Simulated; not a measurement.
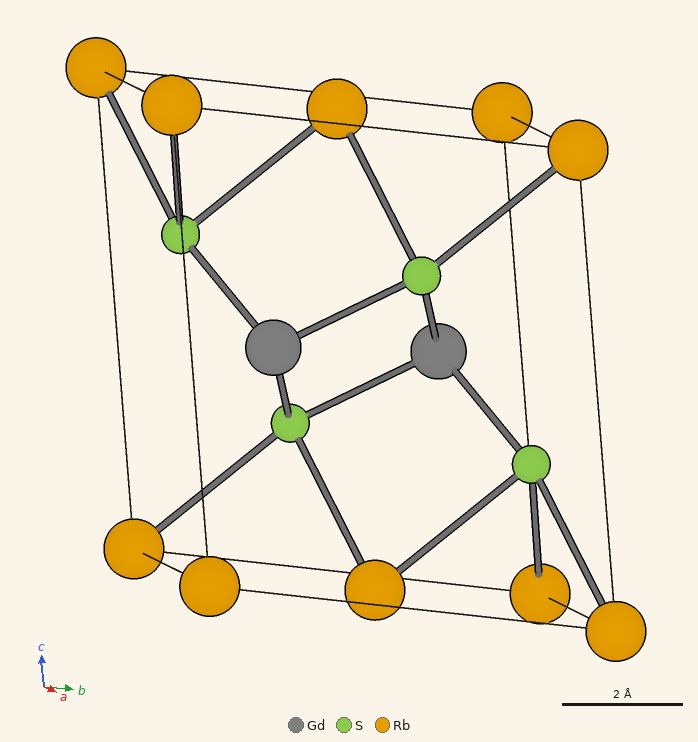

Ball-and-stick drawing of the structure, looking slightly off an axis. The cell (the run's own, in a reduced setting) is outlined; an atom on or near a face, edge or corner is repeated at each equivalent position.

```cif
data_structure
_symmetry_space_group_name_H-M 'P 1'
_symmetry_Int_Tables_number 1
_cell_length_a 4.1662
_cell_length_b 7.2160
_cell_length_c 8.1029
_cell_angle_alpha 98.536
_cell_angle_beta 104.897
_cell_angle_gamma 90.000
_cell_volume 232.62
loop_
_atom_site_label
_atom_site_type_symbol
_atom_site_fract_x
_atom_site_fract_y
_atom_site_fract_z
_atom_site_occupancy
Gd1 Gd 0.25000 0.75000 0.50000 1
Gd2 Gd 0.75000 0.25000 0.50000 1
S1 S 0.65463 0.88499 0.30927 1
S2 S 0.15463 0.38499 0.30927 1
S3 S 0.84537 0.61501 0.69073 1
S4 S 0.34537 0.11501 0.69073 1
Rb1 Rb 0.00000 0.00000 0.00000 1
Rb2 Rb 0.50000 0.50000 0.00000 1
```

Electronic-structure method: unnamed code, DFT, PAW plane waves, PBE. Parameters: a basis cut at 420 eV, k-points about 0.35 Å⁻¹ apart, Fermi-Dirac smearing of 0.11 eV, collinear spins.

### What magnetic order and moments does the run give?

In the lowest state found: antiferromagnetic (within this cell). Site moments: 1 Gd +6.9 μB and 1 Gd −6.9 μB. The net spin moment of the whole cell is 0.0 μB.

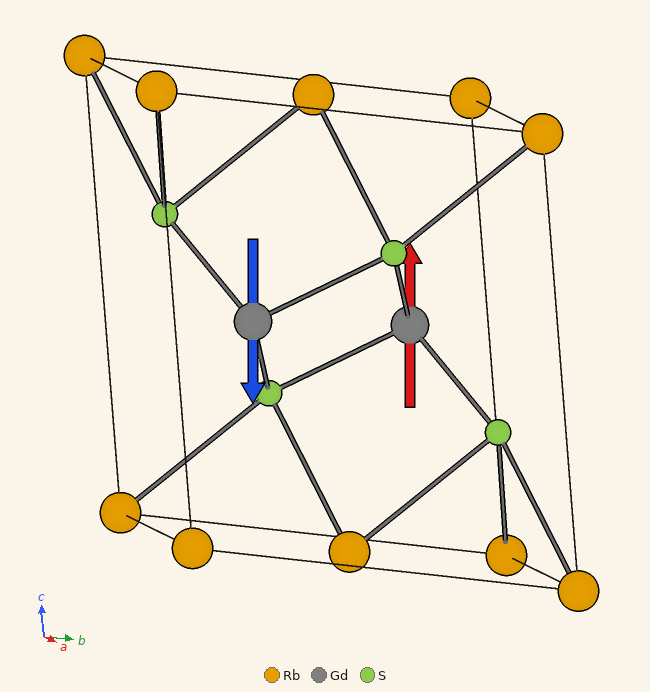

Arrows are the site magnetic moments above 0.25 μB (those induced on non-metal atoms are left out); longer means larger, and red and blue are up and down (without spin-orbit coupling the axis itself is arbitrary).

Its origin is a measured structure from the Crystallography Open Database, scaled to 104.2 % of the listed volume. The atoms were relaxed in a fixed cell with DFT, PAW plane waves, PBE.

Time and hardware: the run behind this (8 atoms in its input) needed 2.6 min (wall time) on 2 threads of Arm Neoverse V1, with a peak memory of 1.2 GiB. The command was `dft run input.yaml --threads 2 --pin off --max-ram 4096MiB --backend cpu --events-out ev --progress --plain --runs-dir out`. The host was shared with other jobs. The program was a development build.
